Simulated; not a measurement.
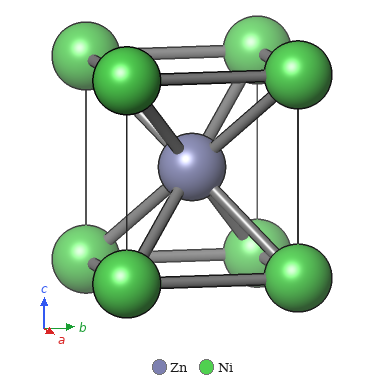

System: ZnNi, space group P4/mmm (No. 123). The picture shows the conventional cell.

The given structure:
```xyz
2
Lattice="2.7542 0.0000 0.0000 0.0000 2.7542 0.0000 0.0000 0.0000 3.2140" Properties=species:S:1:pos:R:3 pbc="T T T"
Zn    1.3771    1.3771    1.6070
Ni    0.0000    0.0000    0.0000
```

Computed with an electronic-structure code: volume and cell lengths of one structure relaxed by several density functionals; plane waves with PAW datasets, Γ-centred k mesh. All runs: no spin polarisation.

- occupations: Gaussian
- smearing width: 0.1 eV

The space group named is that of the starting cell.

What does the calculation give for the volume by functional? The cases: LDA; PBE; PBE+D3(BJ).

LDA gives 11.05 Å³/atom, PBE+D3(BJ) 11.57 Å³/atom and PBE 12.07 Å³/atom.

```
functional  volume (Å³/atom)
       LDA             11.05
       PBE             12.07
PBE+D3(BJ)             11.57
```

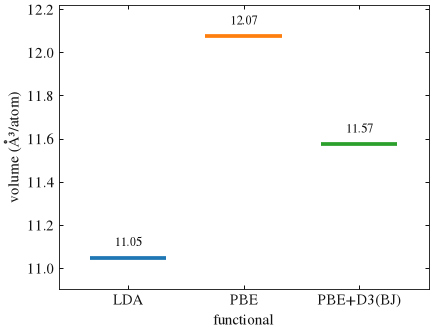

Note: no spin polarisation, a magnetic state may lie lower.

Time and hardware: 3 of the runs behind this (inputs of 2 atoms) took 56 to 60 s of wall time each, on 1 to 2 threads of Arm Neoverse N1 (where recorded). Some hosts were shared, and the program was a development build.
